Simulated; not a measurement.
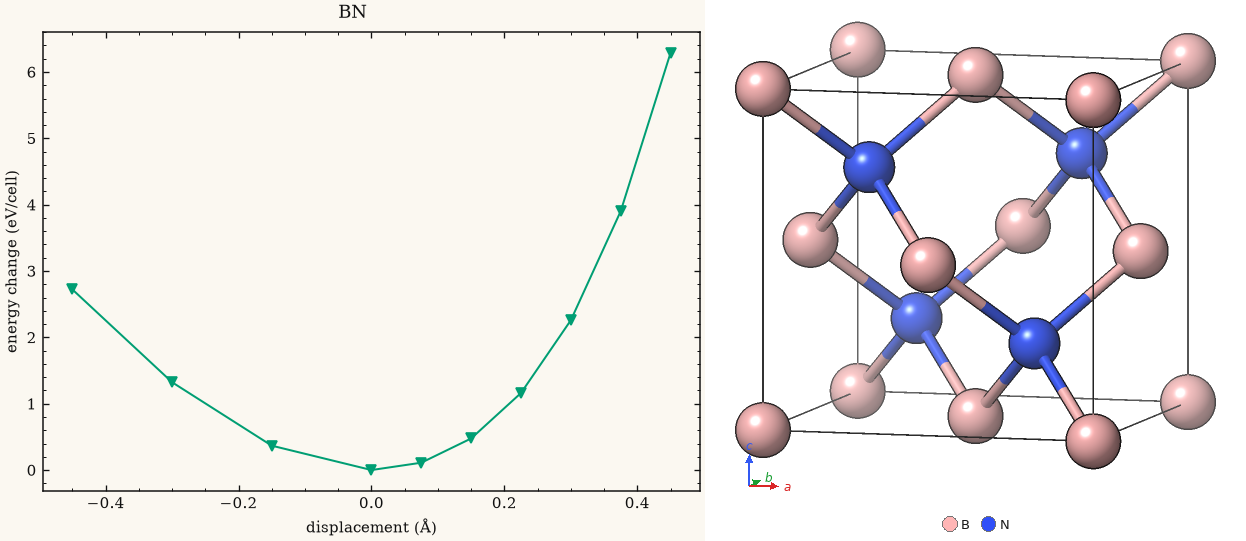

The plot gives the computed energy change against displacement for BN, space group F-43m (No. 216). The cell is drawn beside the plot.

Starting cell:
```xyz
8
Lattice="3.6096 0.0000 0.0000 0.0000 -3.6096 0.0000 0.0000 0.0000 -3.6096" Properties=species:S:1:pos:R:3 pbc="T T T"
B     0.0000    0.0000    0.0000
B     1.8048   -1.8048    0.0000
B     1.8048    0.0000   -1.8048
B     0.0000   -1.8048   -1.8048
N     2.7072   -2.7072   -2.7072
N     0.9024   -0.9024   -2.7072
N     0.9024   -2.7072   -0.9024
N     2.7072   -0.9024   -0.9024
```

Computed with an electronic-structure code: one atom of a crystal moved along a line, all else fixed, by plane-wave density functional theory with PAW datasets, free energies less that of the undisturbed cell, pressure positive in compression; scalar-relativistic. Level: r2SCAN, no spin polarisation.

wave cutoff 500 eV; k mesh 6×6×6; occupations Gaussian; smearing width 0.05 eV; k shift (0, 0, 0) (mesh steps); start relaxed; moved atom 5; direction (0.5774, 0.5774, 0.5774) (Cartesian unit vector).

From this curve and the settings, what does the calculation give for the force along the direction (sum over moved atoms), pressure and gap on the k mesh at the same points?

The force along the direction (sum over moved atoms) falls from 10.6 eV/Å at displacement −0.450 Å to −37.9 eV/Å at 0.450 Å, and changes sign near 0.00 Å. The pressure goes from 12.1 GPa at displacement −0.450 Å to 33.9 GPa at 0.450 Å, not monotonically, with a low of 0.0 GPa at 0.000 Å. The gap on the k mesh stays open and runs from 3.391 eV at displacement −0.450 Å to 4.201 eV at 0.450 Å, with its largest value, 5.003 eV, at 0.000 Å.

```json
{"displacement (Å)": "-0.450", "force along the direction (sum over moved atoms) (eV/Å)": "10.6", "pressure (GPa)": "12.1", "gap on the k mesh (eV)": "3.391"}
{"displacement (Å)": "-0.300", "force along the direction (sum over moved atoms) (eV/Å)": "8.0", "pressure (GPa)": "6.2", "gap on the k mesh (eV)": "3.984"}
{"displacement (Å)": "-0.150", "force along the direction (sum over moved atoms) (eV/Å)": "4.6", "pressure (GPa)": "1.8", "gap on the k mesh (eV)": "4.541"}
{"displacement (Å)": "0.000", "force along the direction (sum over moved atoms) (eV/Å)": "0.0", "pressure (GPa)": "0.0", "gap on the k mesh (eV)": "5.003"}
{"displacement (Å)": "0.075", "force along the direction (sum over moved atoms) (eV/Å)": "-3.1", "pressure (GPa)": "0.6", "gap on the k mesh (eV)": "4.895"}
{"displacement (Å)": "0.150", "force along the direction (sum over moved atoms) (eV/Å)": "-6.8", "pressure (GPa)": "2.6", "gap on the k mesh (eV)": "4.777"}
{"displacement (Å)": "0.225", "force along the direction (sum over moved atoms) (eV/Å)": "-11.6", "pressure (GPa)": "6.3", "gap on the k mesh (eV)": "4.653"}
{"displacement (Å)": "0.300", "force along the direction (sum over moved atoms) (eV/Å)": "-17.9", "pressure (GPa)": "12.3", "gap on the k mesh (eV)": "4.526"}
{"displacement (Å)": "0.375", "force along the direction (sum over moved atoms) (eV/Å)": "-26.3", "pressure (GPa)": "21.3", "gap on the k mesh (eV)": "4.392"}
{"displacement (Å)": "0.450", "force along the direction (sum over moved atoms) (eV/Å)": "-37.9", "pressure (GPa)": "33.9", "gap on the k mesh (eV)": "4.201"}
```

Timing: 10 of the runs behind this (r2SCAN single point; inputs of 8 atoms) took 2.3 to 5.2 s of wall time each (median 4 s), on one thread of Intel Xeon 6975P-C (Granite Rapids). Launch command: `dft run input.yaml --threads 1 --pin off --max-ram 2560MiB --backend cpu --events-out ev --progress --plain --runs-dir out`. The hosts were shared, so the times are rough. The program was a development build.
